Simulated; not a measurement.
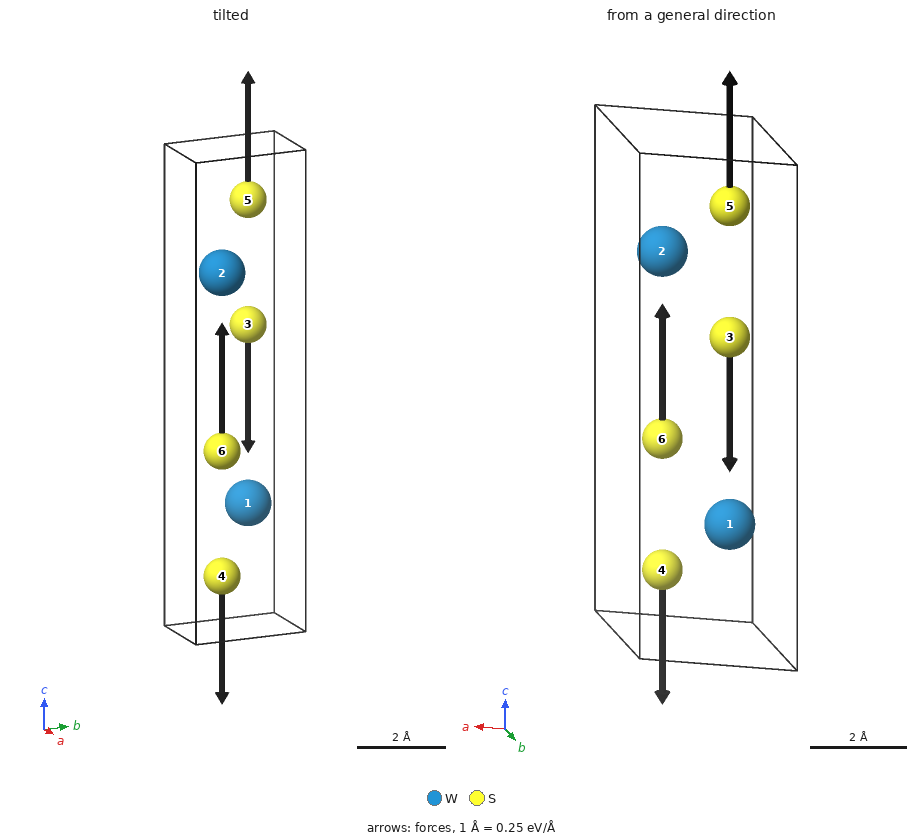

Drawn in the spheres-only manner and seen slightly off an axis and from a general direction. Atoms at the boundary of the simulation cell (the box) are drawn once for each face, edge or corner they touch. The arrows are the computed forces on the atoms.

System: WS$_{2}$. The numbers come from DFT PBE+D3(BJ), scalar-relativistic, plane waves, PAW, using 420 eV cutoff, k-points on a 12×12×4 grid, Gaussian smearing of 0.05 eV, no spin polarisation.

Question: Is the structure at rest?

Answer: No. The atoms still feel forces of up to about 0.65 eV/Å, far above a usual threshold of 0.01 to 0.03 eV/Å.

Question: Which atom is pushed hardest?

Answer: All S atoms, about 0.65 eV/Å.

Source of the structure: a structure as deposited in the Crystallography Open Database. The cell was then strained or its atoms displaced on purpose. It was run through an electronic-structure code as a DFT input.

Timing: a run of the PBE+D3(BJ) single point behind this (6 atoms in its input) took 4.6 s of wall time on 2 threads of Arm Neoverse V2, with a peak memory of 0.45 GiB. The host was shared with other jobs. The program was a development build.
